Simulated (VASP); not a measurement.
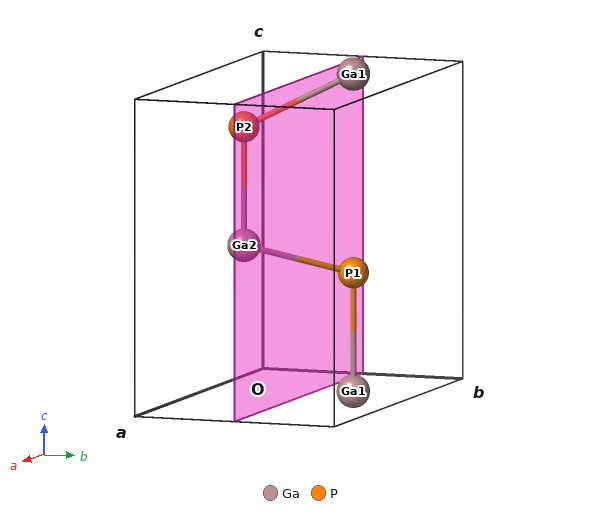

Crystal: GaP, the end point of a relaxation with VASP Kohn-Sham DFT of a periodic cell, rev-vdW-DF2, VASP PAW PBE potentials, recommended in VASP 6.6.1. The shaded plane is a symmetry element of the crystal. Geometry calculated from the standardised cell; symmetry tolerance 0.002 Å.

a = 3.859 Å, b = 3.859 Å, c = 6.366 Å, α = 90.00°, β = 90.00°, γ = 120.00°.

| atom | x | y | z |
| --- | --- | --- | --- |
| Ga1 | 0.3333 | 0.6667 | 0.0001 |
| Ga2 | 0.6667 | 0.3333 | 0.5001 |
| P1 | 0.3333 | 0.6667 | 0.3739 |
| P2 | 0.6667 | 0.3333 | 0.8739 |

**Is it a mirror or a glide plane, and what is the operation?**

It is a glide plane with glide vector (1/2, 0, 1/2), parallel to (0 1 0), through (1/2, 1/2, 1/2): x, y, z → x−y+1, −y+1, z+1/2.

**Onto which atom does it carry each atom (up to whole multiples of a, b and c)?**

Ga1 → Ga2, Ga2 → Ga1, P1 → P2, P2 → P1.

The rev-vdW-DF2 cell relaxation behind this (4 atoms in its input) took 2.6 min of wall time on one MPI rank of AMD EPYC 9R45 (Zen 5). The command was `mpirun -np 1 vasp_std > vasp.out`. The host was shared, so the time is rough.
